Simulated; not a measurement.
## Run report: Ta16N17, geometry relaxation (part 3 of 3)

Continued. System: Ta16N17 (slab, 33 atoms in the cell). Method: DFT PBEsol, scalar-relativistic, plane waves, PAW, no spin polarisation; cutoff 420 eV, 8×6×1 k-mesh, Gaussian smearing of 0.1 eV. The structure derives from an entry of the Crystallography Open Database. It belongs to a series of runs on one base structure; here: (1 1 1) slab, atoms relaxed.

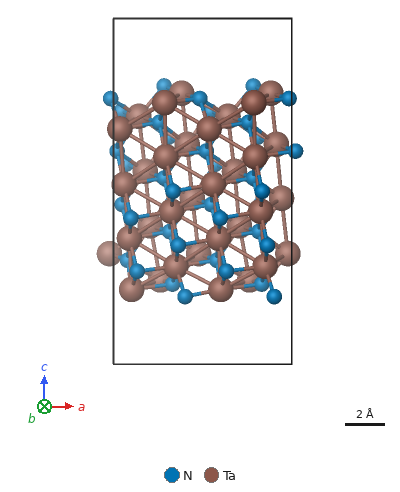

Figure 1. The geometry at step 4 of the log (ball-and-stick view of the 2 × 1 repeat of the cell, with the vacuum cut short, along the b axis).

### Trajectory as extended XYZ (Å, eV, eV/Å), 7 frames, from step=1 to step=7
```
33
Lattice="5.0047 0.0000 0.0000 -2.5024 6.0362 0.0000 0.0000 0.0000 26.2219" Properties=species:S:1:pos:R:3:forces:R:3 step=1 energy=-163362.16890
N     3.3365    1.4226    7.5000    0.9111   1.1536   2.1612
Ta    0.0000    2.8452    7.8507   -1.1862  -2.4728   2.1110
N     1.6682    4.2678    8.2014   -1.6416  -0.5568   1.3871
Ta    0.0000    5.6905    8.5521    1.9543   2.0774  -0.8734
N     0.8341    1.0768    8.9027    0.3089   0.6877   0.3029
Ta    2.5024    2.4994    9.2534   -0.2890  -0.1624  -2.2912
N    -0.8341    3.9221    9.6041    0.3108  -0.3437  -0.8810
Ta    2.5024    5.3447    9.9548   -0.2764   0.0716  -1.6087
N     3.3365    0.7310   10.3055   -0.2143  -0.3709  -0.1704
Ta    0.0000    2.1537   10.6562    0.2442  -0.1333  -0.9209
N     1.6682    3.5763   11.0069    0.0152  -0.0605   0.3440
Ta    0.0000    4.9989   11.3575   -0.0476   0.1259  -0.4534
N     0.8341    0.3853   11.7082   -0.0967   0.0045   0.2144
Ta    2.5024    1.8079   12.0589   -0.0421   0.1253   0.1262
N    -0.8341    3.2305   12.4096   -0.0752   0.0205   0.2029
Ta    2.5024    4.6531   12.7603    0.0683   0.0020  -0.0786
N     3.3365    0.0395   13.1110    0.1061   0.0044   0.0073
Ta    0.0000    1.4621   13.4617    0.0719  -0.0100   0.0755
N     1.6682    2.8847   13.8123   -0.0754  -0.0221  -0.2001
Ta    0.0000    4.3073   14.1630   -0.0323  -0.1204  -0.1220
N    -1.6682    5.7299   14.5137   -0.1016  -0.0054  -0.2160
Ta    2.5024    1.1163   14.8644   -0.0430  -0.1300   0.4481
N    -0.8341    2.5389   15.2151    0.0137   0.0583  -0.3359
Ta    2.5024    3.9615   15.5658    0.2395   0.1343   0.9127
N     0.8341    5.3841   15.9164   -0.2044   0.3729   0.1693
Ta    0.0000    0.7705   16.2671   -0.2842  -0.0714   1.6153
N     1.6682    2.1931   16.6178    0.3090   0.3526   0.8846
Ta    0.0000    3.6157   16.9685   -0.3067   0.1721   2.2819
N    -1.6682    5.0383   17.3192    0.3140  -0.6864  -0.2980
Ta    2.5024    0.4247   17.6699    1.9647  -2.0811   0.8685
N     4.1706    1.8473   18.0206   -1.6520   0.5492  -1.3842
Ta    2.5024    3.2699   18.3712   -1.1744   2.4729  -2.1138
N     0.8341    4.6926   18.7219    0.9109  -1.1581  -2.1650
33
Lattice="5.0047 0.0000 0.0000 -2.5024 6.0362 0.0000 0.0000 0.0000 26.2219" Properties=species:S:1:pos:R:3:forces:R:3 step=2 energy=-163364.88908
N     3.4019    1.4758    7.6064    0.1199  -0.2002   0.4204
Ta   -0.0402    2.7125    7.9872   -0.5070  -0.4016   0.3865
N     1.5278    4.2092    8.2838   -0.1456   0.1747   0.2134
Ta    0.0833    5.7870    8.5137    1.3923   0.2353   0.0683
N     0.8809    1.0736    8.9334    0.0036   0.3360  -0.2507
Ta    2.4943    2.5124    9.1911   -0.4458   0.6790  -0.0885
N    -0.8206    3.9461    9.5470   -0.2485  -0.1399  -0.4524
Ta    2.4896    5.3493    9.8806    0.2020  -0.2278  -0.3788
N     3.3331    0.7420   10.2931   -0.1327  -0.5002  -0.1944
Ta    0.0067    2.1620   10.6152    0.0589  -0.1725   0.7329
N     1.6763    3.5791   10.9987   -0.0796   0.1090   0.3169
Ta   -0.0040    5.0066   11.3250   -0.1693   0.0647  -0.0983
N     0.8192    0.3853   11.6941    0.0669  -0.0291   0.1194
Ta    2.4980    1.8114   12.0599    0.0204   0.1006   0.1490
N    -0.8312    3.2306   12.4045   -0.1241   0.0650   0.1032
Ta    2.5046    4.6538   12.7562   -0.0125   0.0526  -0.0366
N     3.3348    0.0396   13.1113    0.0090  -0.0028  -0.0039
Ta    0.0025    1.4611   13.4657   -0.0182  -0.0499   0.0396
N     1.6711    2.8844   13.8177   -0.1216  -0.0635  -0.1031
Ta   -0.0040    4.3039   14.1624    0.0133  -0.1027  -0.1505
N    -1.6833    5.7298   14.5278    0.0692   0.0286  -0.1202
Ta    2.4984    1.1085   14.8970   -0.1676  -0.0649   0.0956
N    -0.8262    2.5359   15.2234   -0.0784  -0.1095  -0.3160
Ta    2.5089    3.9532   15.6065    0.0611   0.1734  -0.7305
N     0.8313    5.3733   15.9287   -0.1383   0.5021   0.1969
Ta   -0.0130    0.7660   16.3417    0.1978   0.2270   0.3760
N     1.6815    2.1695   16.6751   -0.2448   0.1398   0.4603
Ta   -0.0090    3.6031   17.0304   -0.4276  -0.6813   0.0899
N    -1.6214    5.0419   17.2887    0.0088  -0.3362   0.2462
Ta    2.5861    0.3280   17.7078    1.3853  -0.2367  -0.0680
N     4.0298    1.9057   17.9383   -0.1456  -0.1728  -0.2116
Ta    2.4628    3.4028   18.2346   -0.5167   0.4072  -0.3958
N     0.8996    4.6389   18.6150    0.1169   0.1967  -0.4154
33
Lattice="5.0047 0.0000 0.0000 -2.5024 6.0362 0.0000 0.0000 0.0000 26.2219" Properties=species:S:1:pos:R:3:forces:R:3 step=3 energy=-163365.21735
N     3.4220    1.4685    7.7025   -0.1569  -0.3660  -0.3847
Ta   -0.0582    2.6728    8.0684    0.1406   0.2135  -0.1320
N     1.5176    4.1942    8.3290    0.1234   0.1359  -0.0454
Ta    0.1729    5.7946    8.5614    0.2031  -0.0742  -0.1426
N     0.9092    1.0738    8.9714   -0.1791   0.1423  -0.1338
Ta    2.4751    2.5344    9.2334   -0.3845   0.1164   0.2913
N    -0.8268    3.9340    9.5546   -0.1841  -0.0403  -0.1859
Ta    2.5115    5.3332    9.8847    0.2512   0.2092   0.1053
N     3.3398    0.7165   10.3273   -0.0042  -0.2767  -0.0540
Ta    0.0042    2.1452   10.6798    0.0741  -0.0827   0.2774
N     1.6568    3.5866   11.0469   -0.0452   0.0520  -0.0931
Ta   -0.0277    4.9986   11.3361    0.0343   0.1763  -0.0364
N     0.8195    0.3716   11.7192   -0.0098  -0.0229  -0.0880
Ta    2.4864    1.8096   12.0784    0.1276   0.0247  -0.0082
N    -0.8626    3.2332   12.4253   -0.0223   0.0039  -0.1098
Ta    2.4870    4.6598   12.7645    0.0174  -0.1123  -0.0549
N     3.3198    0.0394   13.1109    0.0279  -0.0021  -0.0029
Ta   -0.0155    1.4553   13.4574    0.0177   0.1126   0.0602
N     1.6398    2.8819   13.7967   -0.0214  -0.0030   0.1084
Ta   -0.0159    4.3056   14.1436    0.1266  -0.0275   0.0098
N    -1.6829    5.7436   14.5026   -0.0081   0.0230   0.0876
Ta    2.4749    1.1164   14.8856    0.0350  -0.1758   0.0383
N    -0.8455    2.5284   15.1753   -0.0453  -0.0491   0.0920
Ta    2.5066    3.9701   15.5419    0.0730   0.0816  -0.2751
N     0.8377    5.3988   15.8946   -0.0058   0.2789   0.0563
Ta    0.0088    0.7821   16.3375    0.2477  -0.2084  -0.1091
N     1.6758    2.1813   16.6678   -0.1828   0.0354   0.1867
Ta   -0.0272    3.5808   16.9882   -0.3805  -0.1148  -0.2901
N    -1.5924    5.0416   17.2502   -0.1782  -0.1415   0.1307
Ta    2.6754    0.3203   17.6605    0.1991   0.0726   0.1366
N     4.0195    1.9209   17.8932    0.1247  -0.1361   0.0459
Ta    2.4446    3.4431   18.1529    0.1411  -0.2101   0.1315
N     0.9191    4.6459   18.5197   -0.1571   0.3652   0.3883
33
Lattice="5.0047 0.0000 0.0000 -2.5024 6.0362 0.0000 0.0000 0.0000 26.2219" Properties=species:S:1:pos:R:3:forces:R:3 step=4 energy=-163365.24986
N     3.4093    1.4566    7.6531   -0.1632  -0.0330  -0.1511
Ta   -0.1011    2.6947    8.0246    0.2486   0.2022   0.2646
N     1.5574    4.2261    8.3024   -0.2503  -0.1065  -0.0434
Ta    0.2326    5.7850    8.5151   -0.3123   0.0867   0.0226
N     0.8576    1.1318    8.9655    0.3168  -0.2314  -0.3014
Ta    2.4414    2.5496    9.2214    0.0267  -0.0083   0.1029
N    -0.8425    3.9348    9.5384    0.1711   0.0405  -0.1875
Ta    2.5495    5.3711    9.8797   -0.0134  -0.0273  -0.0810
N     3.3358    0.7047   10.3074    0.0414   0.1167   0.0394
Ta   -0.0060    2.1675   10.6753    0.0722  -0.0942   0.1801
N     1.6577    3.5958   11.0254   -0.0324  -0.0095   0.0341
Ta   -0.0196    5.0153   11.3191   -0.0975  -0.0412   0.1534
N     0.8185    0.3844   11.7116    0.0394  -0.0004  -0.0391
Ta    2.4997    1.8120   12.0731   -0.0266   0.0234  -0.0565
N    -0.8552    3.2389   12.4267   -0.0412   0.0110  -0.0624
Ta    2.4920    4.6568   12.7538   -0.0026  -0.0092   0.1269
N     3.3201    0.0390   13.1106    0.0412   0.0010   0.0001
Ta   -0.0104    1.4581   13.4684   -0.0032   0.0098  -0.1312
N     1.6472    2.8762   13.7955   -0.0396  -0.0126   0.0598
Ta   -0.0027    4.3029   14.1492   -0.0237  -0.0216   0.0594
N    -1.6839    5.7306   14.5103    0.0388   0.0015   0.0372
Ta    2.4829    1.0997   14.9025   -0.0980   0.0417  -0.1484
N    -0.8447    2.5196   15.1969   -0.0346   0.0103  -0.0370
Ta    2.4964    3.9478   15.5466    0.0730   0.0935  -0.1753
N     0.8336    5.4107   15.9145    0.0429  -0.1164  -0.0412
Ta    0.0462    0.7444   16.3421   -0.0043   0.0285   0.0834
N     1.6602    2.1797   16.6845    0.1685  -0.0330   0.1870
Ta   -0.0606    3.5656   17.0006    0.0213   0.0102  -0.1038
N    -1.6434    4.9845   17.2559    0.3072   0.2252   0.3010
Ta    2.7339    0.3298   17.7061   -0.3081  -0.0891  -0.0228
N     4.0591    1.8887   17.9197   -0.2439   0.1070   0.0393
Ta    2.4020    3.4218   18.1965    0.2458  -0.2106  -0.2565
N     0.9064    4.6580   18.5693   -0.1601   0.0351   0.1474
33
Lattice="5.0047 0.0000 0.0000 -2.5024 6.0362 0.0000 0.0000 0.0000 26.2219" Properties=species:S:1:pos:R:3:forces:R:3 step=5 energy=-163365.31109
N     3.4042    1.4659    7.6482   -0.0324  -0.0273  -0.0482
Ta   -0.0797    2.6911    8.0325   -0.0076   0.0694   0.0904
N     1.5258    4.2180    8.3005    0.0782  -0.0397   0.0201
Ta    0.1984    5.7983    8.5181    0.0151   0.0980   0.0063
N     0.8903    1.1047    8.9376   -0.0662  -0.0414   0.0105
Ta    2.4500    2.5500    9.2174   -0.0256  -0.0211   0.0978
N    -0.8334    3.9388    9.5232   -0.0521   0.0001  -0.0422
Ta    2.5366    5.3596    9.8639    0.0584   0.0124   0.0647
N     3.3383    0.7097   10.3042    0.0262  -0.0509  -0.0081
Ta    0.0056    2.1527   10.6740    0.0158   0.0329   0.0095
N     1.6568    3.5968   11.0298    0.0116   0.0176  -0.0278
Ta   -0.0245    5.0113   11.3212   -0.0277  -0.0256   0.0278
N     0.8223    0.3778   11.7074   -0.0313  -0.0134  -0.0373
Ta    2.4976    1.8133   12.0707    0.0070  -0.0036  -0.0241
N    -0.8568    3.2379   12.4195    0.0195  -0.0117  -0.0397
Ta    2.4924    4.6569   12.7604    0.0121  -0.0107  -0.0020
N     3.3236    0.0392   13.1107   -0.0023   0.0000  -0.0011
Ta   -0.0101    1.4582   13.4616    0.0117   0.0104   0.0031
N     1.6458    2.8773   13.8025    0.0194   0.0119   0.0398
Ta   -0.0047    4.3018   14.1515    0.0072   0.0028   0.0243
N    -1.6799    5.7374   14.5144   -0.0314   0.0129   0.0372
Ta    2.4782    1.1038   14.9006   -0.0277   0.0252  -0.0272
N    -0.8456    2.5185   15.1924    0.0111  -0.0162   0.0265
Ta    2.5080    3.9625   15.5479    0.0171  -0.0314  -0.0095
N     0.8363    5.4057   15.9177    0.0254   0.0502   0.0084
Ta    0.0340    0.7558   16.3580    0.0607  -0.0125  -0.0646
N     1.6692    2.1762   16.6996   -0.0510   0.0012   0.0437
Ta   -0.0520    3.5654   17.0044   -0.0285   0.0206  -0.0971
N    -1.6113    5.0108   17.2838   -0.0661   0.0405  -0.0109
Ta    2.7007    0.3165   17.7033    0.0142  -0.0968  -0.0063
N     4.0281    1.8969   17.9215    0.0797   0.0396  -0.0209
Ta    2.4233    3.4247   18.1890   -0.0078  -0.0714  -0.0905
N     0.9016    4.6486   18.5742   -0.0328   0.0280   0.0474
33
Lattice="5.0047 0.0000 0.0000 -2.5024 6.0362 0.0000 0.0000 0.0000 26.2219" Properties=species:S:1:pos:R:3:forces:R:3 step=6 energy=-163365.31704
N     3.3995    1.4738    7.6487   -0.0073  -0.0418  -0.0044
Ta   -0.0835    2.6997    8.0431    0.0141   0.0206  -0.0079
N     1.5308    4.2177    8.3097   -0.0237   0.0169  -0.0090
Ta    0.2012    5.8067    8.5179    0.0247   0.0312   0.0019
N     0.8852    1.1039    8.9397    0.0144  -0.0122   0.0071
Ta    2.4461    2.5489    9.2290    0.0009   0.0190   0.0085
N    -0.8361    3.9449    9.5235   -0.0175  -0.0335   0.0074
Ta    2.5412    5.3611    9.8682    0.0159   0.0065   0.0097
N     3.3422    0.7044   10.3068   -0.0199  -0.0220  -0.0203
Ta    0.0066    2.1537   10.6782    0.0083   0.0149  -0.0120
N     1.6576    3.6012   11.0327   -0.0051  -0.0101   0.0000
Ta   -0.0263    5.0093   11.3263   -0.0023   0.0151  -0.0049
N     0.8207    0.3766   11.7058    0.0026  -0.0054   0.0034
Ta    2.4992    1.8123   12.0691   -0.0028   0.0179   0.0190
N    -0.8550    3.2377   12.4192   -0.0031  -0.0096  -0.0103
Ta    2.4943    4.6564   12.7613   -0.0013  -0.0036   0.0108
N     3.3244    0.0393   13.1107    0.0043   0.0001  -0.0007
Ta   -0.0082    1.4587   13.4608   -0.0016   0.0034  -0.0102
N     1.6476    2.8775   13.8029   -0.0029   0.0098   0.0096
Ta   -0.0030    4.3027   14.1532   -0.0032  -0.0179  -0.0180
N    -1.6815    5.7385   14.5159    0.0030   0.0053  -0.0036
Ta    2.4764    1.1058   14.8956   -0.0027  -0.0147   0.0056
N    -0.8448    2.5143   15.1894   -0.0051   0.0109   0.0000
Ta    2.5092    3.9616   15.5437    0.0083  -0.0152   0.0121
N     0.8402    5.4110   15.9151   -0.0196   0.0222   0.0200
Ta    0.0387    0.7543   16.3537    0.0163  -0.0072  -0.0097
N     1.6666    2.1702   16.6994   -0.0178   0.0337  -0.0069
Ta   -0.0561    3.5665   16.9929    0.0000  -0.0197  -0.0082
N    -1.6166    5.0116   17.2818    0.0152   0.0127  -0.0078
Ta    2.7035    0.3081   17.7034    0.0236  -0.0318  -0.0017
N     4.0332    1.8972   17.9123   -0.0236  -0.0160   0.0086
Ta    2.4193    3.4160   18.1785    0.0140  -0.0206   0.0075
N     0.8968    4.6409   18.5735   -0.0061   0.0409   0.0046
33
Lattice="5.0047 0.0000 0.0000 -2.5024 6.0362 0.0000 0.0000 0.0000 26.2219" Properties=species:S:1:pos:R:3:forces:R:3 step=7 energy=-163365.31766
N     3.4007    1.4711    7.6480    0.0043   0.0009  -0.0030
Ta   -0.0828    2.7006    8.0416    0.0027   0.0019   0.0175
N     1.5287    4.2202    8.3091    0.0110  -0.0069   0.0002
Ta    0.2027    5.8091    8.5181   -0.0146   0.0104  -0.0173
N     0.8865    1.1045    8.9401   -0.0045  -0.0053  -0.0012
Ta    2.4465    2.5508    9.2284   -0.0115   0.0036  -0.0010
N    -0.8377    3.9422    9.5241    0.0013   0.0012   0.0050
Ta    2.5425    5.3622    9.8693    0.0074  -0.0021   0.0008
N     3.3412    0.7051   10.3058   -0.0003  -0.0067   0.0010
Ta    0.0069    2.1550   10.6770    0.0073  -0.0012  -0.0032
N     1.6570    3.6007   11.0323    0.0009   0.0035   0.0011
Ta   -0.0265    5.0107   11.3257   -0.0063  -0.0106   0.0112
N     0.8207    0.3771   11.7066   -0.0021   0.0012  -0.0059
Ta    2.4985    1.8136   12.0707    0.0014  -0.0054  -0.0076
N    -0.8554    3.2372   12.4180   -0.0019   0.0011   0.0049
Ta    2.4938    4.6565   12.7617    0.0059  -0.0013  -0.0004
N     3.3246    0.0393   13.1106   -0.0023   0.0000  -0.0002
Ta   -0.0087    1.4586   13.4605    0.0060   0.0013   0.0002
N     1.6471    2.8781   13.8041   -0.0019  -0.0010  -0.0050
Ta   -0.0037    4.3015   14.1516    0.0014   0.0049   0.0074
N    -1.6815    5.7381   14.5152   -0.0020  -0.0013   0.0059
Ta    2.4762    1.1044   14.8962   -0.0064   0.0101  -0.0111
N    -0.8454    2.5149   15.1898    0.0008  -0.0030  -0.0013
Ta    2.5094    3.9604   15.5449    0.0079   0.0014   0.0034
N     0.8393    5.4103   15.9161   -0.0003   0.0068  -0.0009
Ta    0.0400    0.7532   16.3527    0.0076   0.0022  -0.0003
N     1.6651    2.1729   16.6988    0.0013  -0.0013  -0.0050
Ta   -0.0558    3.5645   16.9934   -0.0116  -0.0031   0.0013
N    -1.6151    5.0110   17.2814   -0.0045   0.0050   0.0012
Ta    2.7050    0.3056   17.7032   -0.0148  -0.0099   0.0170
N     4.0312    1.8947   17.9127    0.0110   0.0066  -0.0003
Ta    2.4201    3.4150   18.1800    0.0027  -0.0029  -0.0176
N     0.8982    4.6434   18.5743    0.0040  -0.0002   0.0030
```

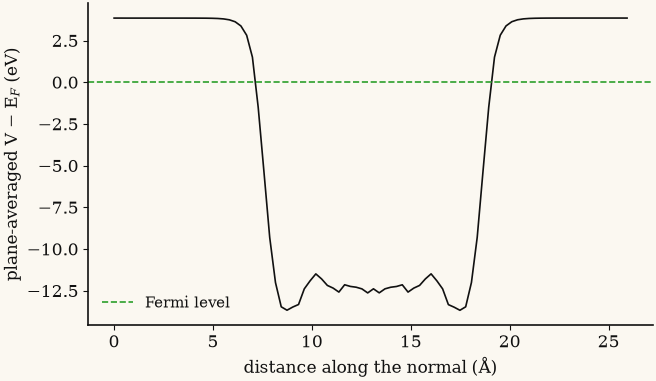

Figure 2. Plane average of the electrostatic potential energy of an electron across the cell, from the Fermi level. The vacuum level lies 3.85 eV above the Fermi level.

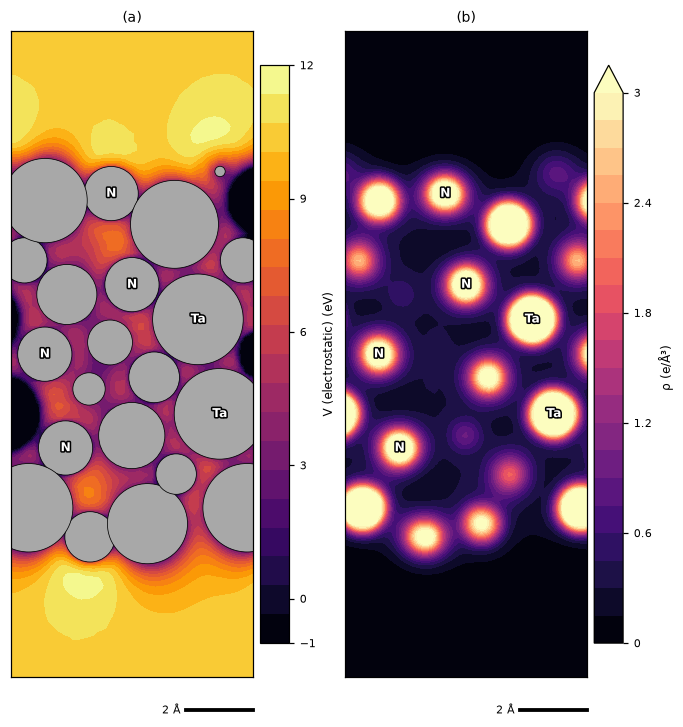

Figure 3. (a) electrostatic potential (local pseudopotential plus Hartree) felt by an electron; (b) valence charge density (pseudo) on the (11̄0) plane of the calculation cell, a cut from vacuum to vacuum. Grey discs, where drawn, cover atomic cores. Atoms in the plane: N and Ta. Ta–N (2.23 Å): ρ is about 0.53 e/Å³ halfway. The density dies away to nearly zero in the vacuum. The fields are those of the smooth PAW valence density.

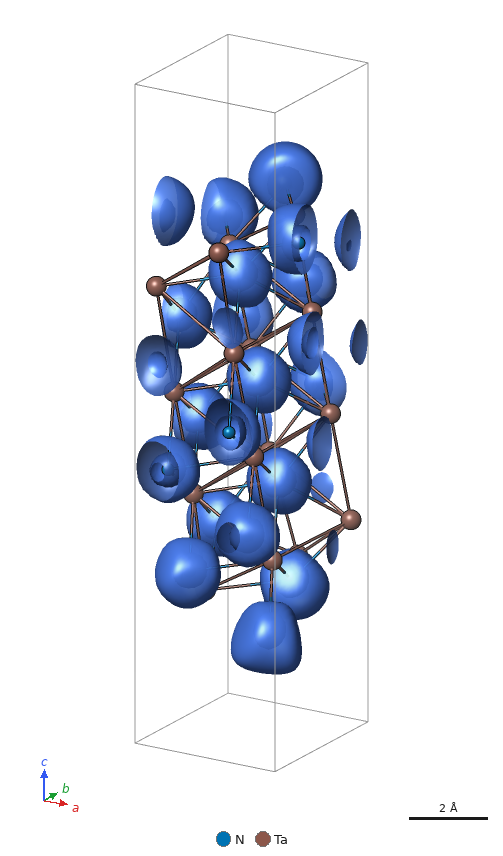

Figure 4. Isosurface of the ELF at 0.7 (blue), seen slightly off an axis. Core shells and regions of very low density are left out. Sticks mark near contacts. Profiles from the grid: Ta–N (2.00 Å): the ELF peaks at about 0.80 in the valence shell of N, 0.6 Å from its nucleus, and drops to about 0.25 between the two atoms (no shared pair; the contact is polar). Ta–Ta (2.69 Å): the ELF is about 0.40 at the midpoint; no shared electron pair.

### Summary

```json
{"quantity": "outcome", "value": "converged"}
{"quantity": "electrons treated", "value": "293"}
{"quantity": "free energy", "value": "−163365.3177 eV"}
{"quantity": "work function, top face", "value": "3.85 eV"}
{"quantity": "work function, bottom face", "value": "3.85 eV"}
{"quantity": "Fermi energy", "value": "6.656 eV"}
{"quantity": "gap on the k-point mesh", "value": "none (metallic)"}
{"quantity": "final volume", "value": "792.15 Å³"}
{"quantity": "work function (upper face)", "value": "3.85 eV"}
{"quantity": "largest force (length of the vector) at the end", "value": "0.025 eV/Å"}
{"quantity": "wall time", "value": "8.7 min (CPU time 34 min)"}
{"quantity": "peak memory", "value": "4.4 GiB"}
```

### Notes

The program warns: the exchange-correlation potential is rough where the density is thin. Spin–orbit coupling is left out, which matters for Ta. The cell holds an odd number of electrons but the run has no spin polarisation.

Hardware used: 4 threads of Intel Xeon 6975P-C (Granite Rapids). The host was shared, and the program was a development build.
